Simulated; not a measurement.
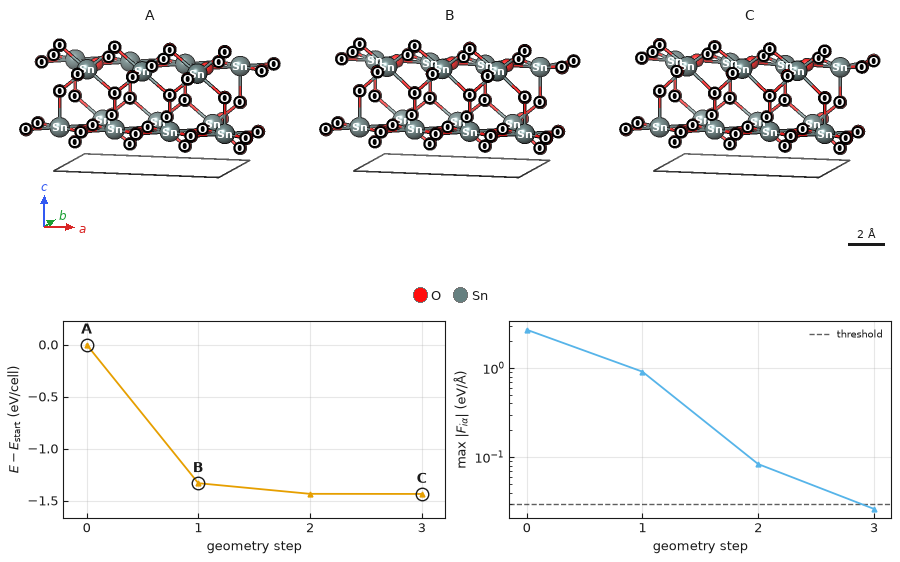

Frames of a constrained relaxation of a slab of composition SnO2 (cut from the P4_2/mnm phase), marked on the history of the run. Style: ball-and-stick. Shown: the cell of the calculation, outlined in the plane, without the vacuum (origin shifted), slightly off an axis.

Case: clean slab, lower planes held. The slab is the (1 1 0) face of SnO2. 18 atoms are held fixed.

Theory: DFT PBE+D3(BJ), scalar-relativistic, plane waves, PAW. Set-up: plane-wave cutoff 420 eV; k-point mesh 2 × 2 × 1; occupations gaussian; smearing width 0.05 eV; no spin polarisation; dipole correction; atoms relaxed in a fixed cell; force threshold 0.03 eV/Å; at most 70 steps.

Q: What happens along the run?

A: The largest moves, 0.21 Å, are those of O atoms. By element the largest moves are O 0.21 Å, Sn 0.16 Å. The cell stays as it was. Among the contacts that change: O–Sn 2.082 → 2.195 Å, O–Sn 2.082 → 2.002 Å, O–Sn 2.076 → 2.130 Å, O–Sn 2.082 → 2.066 Å. Among the angles between lasting bonds that change: O–Sn–O 180.0° → 165.1°, O–Sn–O 90.0° → 97.5°, Sn–O–Sn 101.7° → 94.7°. The energy falls by 1.436 eV per cell of the calculation in 3 geometry steps. Largest force component left free by the constraints: 2.7 eV/Å at the start, 0.026 eV/Å at the end. The run took 45 s on 4 threads of AMD EPYC 9R45 96-Core Processor (Zen 5), with other jobs on the host, peak memory 4.8 GiB. From step 0 to 1: O atoms move most (0.17 Å), energy −1.332 eV per cell of the calculation. From step 1 to 3: O atoms move most (0.03 Å), energy −0.103 eV per cell of the calculation.
